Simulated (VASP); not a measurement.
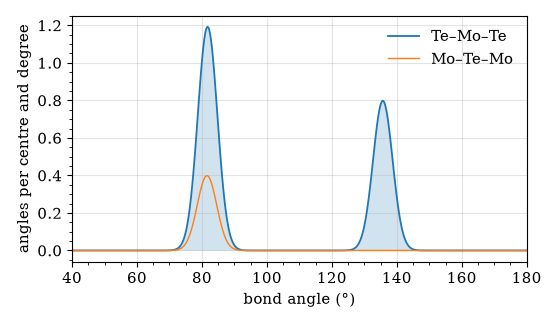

Bond-angle distributions computed from the structure of Te₂Mo; each angle is a Gaussian of σ = 3.0°. Bonds counted: Mo–Te up to 3.49 Å. It is based on a cell listed in the Materials Project, as set up for an electronic-structure calculation.

Where do the angles cluster?

Answer. Te–Mo–Te: 82° (9 per centre); 136° (6 per centre)
Mo–Te–Mo: 82° (3 per centre)

What coordination geometry do the angles point to, counting the bonds named above alone?

Answer. Mo has 6 Te neighbours in a trigonal prismatic arrangement.

The structure has space group P-6m2 (No. 187); other forms of this composition would give other results.

Timing: the PBE single point behind this (3 atoms in its input) needed 1.7 min (wall time) on one MPI rank of Intel Xeon 6975P-C (Granite Rapids). The host was shared, so the time is rough.
